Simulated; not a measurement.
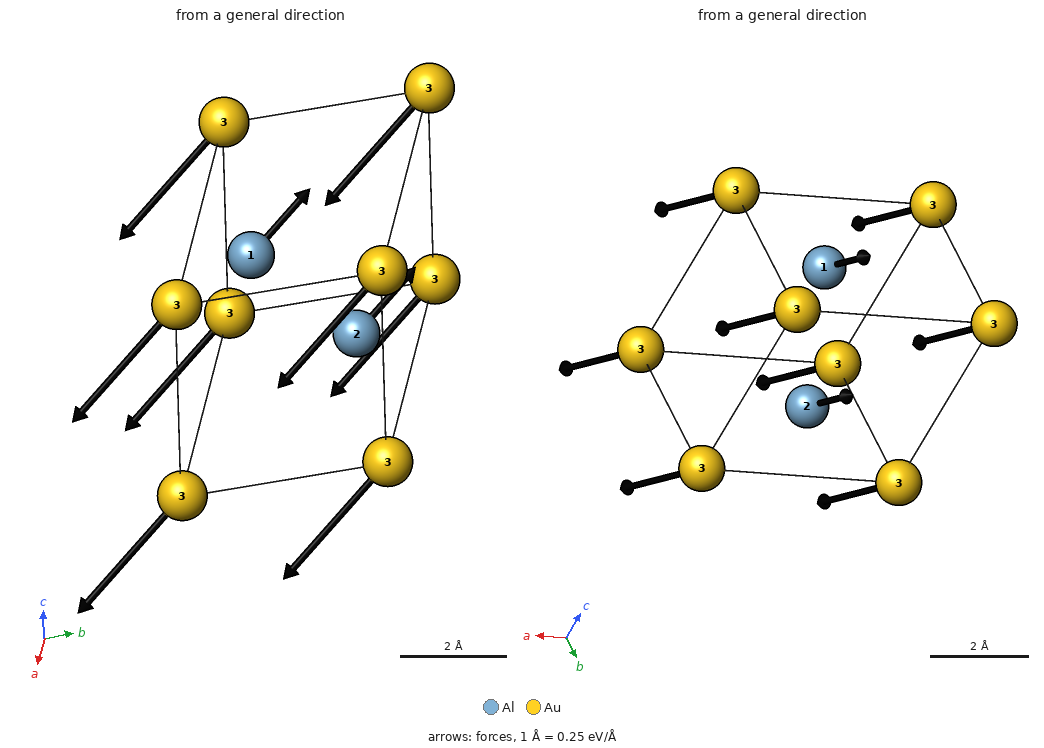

Spheres-only representation of a periodic structure, projected from two general directions. One cell (the run's own, in a reduced setting) is framed, with atoms on its boundary repeated. The arrows are the computed forces on the atoms.

System: Al2Au. Calculation details: DFT PBE, scalar-relativistic, plane waves, PAW; a 420 eV plane-wave basis, k-points about 0.15 Å⁻¹ apart, Gaussian smearing of 0.1 eV, no spin polarisation.

Are the atoms in equilibrium?

No. The atoms still feel forces of up to about 0.64 eV/Å, far above a usual threshold of 0.01 to 0.03 eV/Å.

Which atom is pushed hardest?

Au3, about 0.64 eV/Å.

State the average force for each kind of atom.

Mean magnitudes: about Al 0.32 eV/Å, Au 0.64 eV/Å.

The structure comes from a structure as deposited in the Crystallography Open Database. The cell was then strained or its atoms displaced on purpose. It was run through an electronic-structure code as a DFT input.

The PBE single point behind this (3 atoms in its input) took 6 s of wall time on one thread (processor not recorded). Launch command: `dft run input.yaml --threads 1 --pin off --max-ram 1331MiB --backend cpu --events-out ev --progress --plain --runs-dir out`. The program was a development build.
